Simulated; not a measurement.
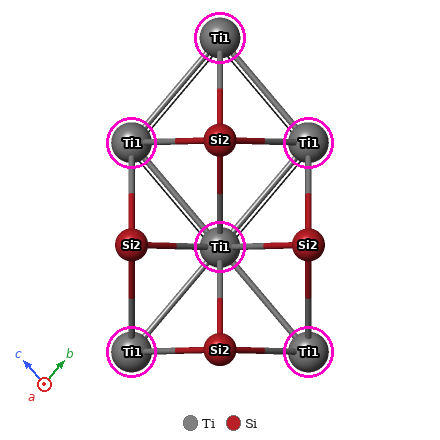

The system is TiSi (Amm2, No. 38; 2 atoms in the cell); the picture shows the reference structure. Atom Ti1 is moved over a plane while all other atoms and the cell stay fixed (its periodic images move with it) (x along [1 0 0], y along [0 1 0], z along [0 0 1] of the conventional cell). First axis: shift of Ti1 along y. Second axis: shift of Ti1 along z. The scan uses a 5 × 5 grid; 15 points were computed and 10 follow by symmetry. Points are written as (first, second). Energies: meV per cell, counted from the lowest grid point. The reference cell is the one listed in the database, not relaxed at this level. The calculation used DFT PBEsol, scalar-relativistic, plane waves, PAW. Settings: cutoff 420 eV, k-mesh 12×18×18 in the order of the run's cell vectors, gaussian smearing 0.15 eV, no spin polarisation.

Its coordinates:

```
CELL_PARAMETERS angstrom
3.79895 0.00000 0.00000
0.00000 1.80670 2.13948
0.00000 -1.80670 2.13948
ATOMIC_POSITIONS crystal
Ti 0.00000 0.04484 0.04484
Si 0.50000 0.55666 0.55666
```

Range: shift of Ti1 along y from −0.30 to 0.30 Å; shift of Ti1 along z from −0.30 to 0.30 Å.

Question: What landscape does the calculation give?

Answer: The lowest grid point is at (0.00 Å, 0.00 Å). No other kind of well shows on this grid. The highest grid point, (−0.30 Å, −0.30 Å), lies 326 meV above the lowest. Fitted over the points near the minimum, the curvatures are about 0.75 and 6.2 eV/Å² along the soft and the stiff direction.

```
shift of Ti1 along z ↓, shift of Ti1 along y →  −0.30  −0.15  0.00  0.15  0.30
                                          0.30    299     95    28    95   299
                                          0.15    284     73     3    73   284
                                          0.00    283     70     0    70   283
                                         −0.15    292     85    16    85   292
                                         −0.30    326    131    67   131   326
```

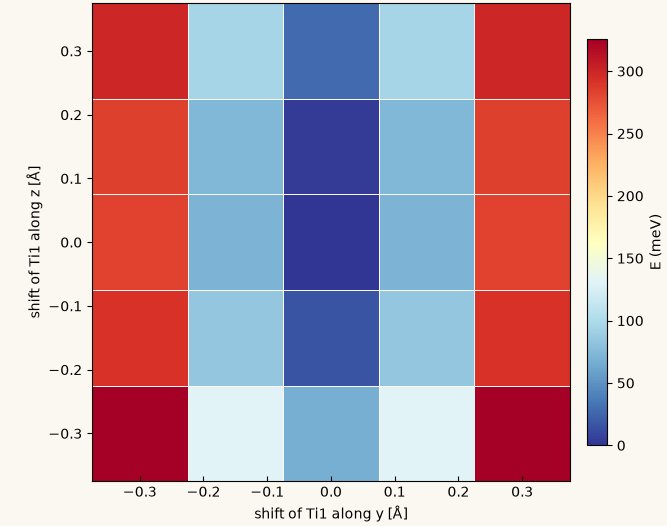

In the figure: one coloured cell a grid point.
